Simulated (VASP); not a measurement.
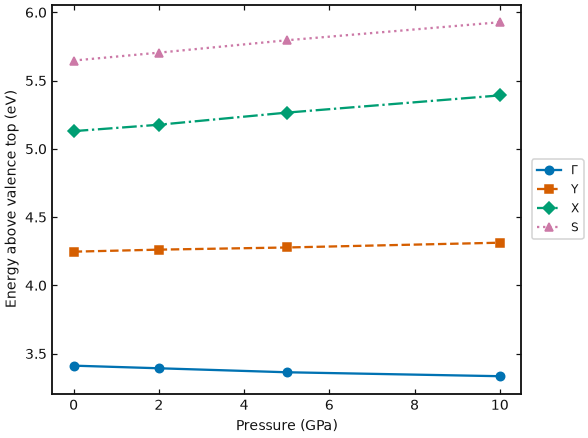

Lowest conduction level at each named k point, counted from the valence-band top at Γ. In reduced coordinates of the cell that was run, Y is (−0.5, 0, 0), X is (0, −0.5, 0) and S is (−0.5, −0.5, 0).

System: HfO₂, space group Pnma (No. 62), 12 atoms in the cell. Cell and atoms are relaxed at each pressure; at 0 GPa, a = 5.55 Å, b = 3.33 Å, c = 6.50 Å, α = 90.00°, β = 90.00°, γ = 90.00°. Method: PBE, VASP PAW PBE potentials, release 64 (Hf_pv, O), no spin polarisation, no spin-orbit coupling, 4×6×3 k mesh, 600 eV cutoff, Fermi-Dirac smearing of 0.05 eV (VASP 6.6.1).

How does each level move from 0 GPa to 10 GPa?

Answer. Γ falls by 0.08 eV, Y rises by 0.06 eV, X rises by 0.26 eV and S rises by 0.28 eV.

What are the pressure coefficients?

Answer. Straight lines through the points have slopes of −8 at Γ, +6 at Y, +26 at X and +28 at S (meV per GPa).

Which of these conduction levels is lowest, and does that change?

Answer. The lowest is the one at Γ, over the whole range, so among these points the gap stays direct.

The values:
```
pressure  Γ (eV)  Y (eV)  X (eV)  S (eV)  volume (Å³/atom)
   0 GPa    3.41    4.25    5.13    5.65             10.02
   2 GPa    3.39    4.26    5.18    5.70              9.93
   5 GPa    3.36    4.28    5.27    5.80              9.81
  10 GPa    3.33    4.31    5.39    5.93              9.62
```

Spin-orbit coupling is left out, which matters for Hf. LDA, GGA and most meta-GGA functionals understate gaps. The usual form of HfO2 is monoclinic. A mesh with an odd division misses points of the zone boundary, where a smaller gap can lie.

Run times: 4 timed runs behind this (PBE cell relaxation; inputs of 12 atoms) needed 4.5 to 16 min of wall time each, on one MPI rank of Intel Xeon Platinum 8488C (Sapphire Rapids). Launch command: `mpirun -np 1 vasp_std > vasp.out`. The hosts were shared with other jobs, which can slow a run.
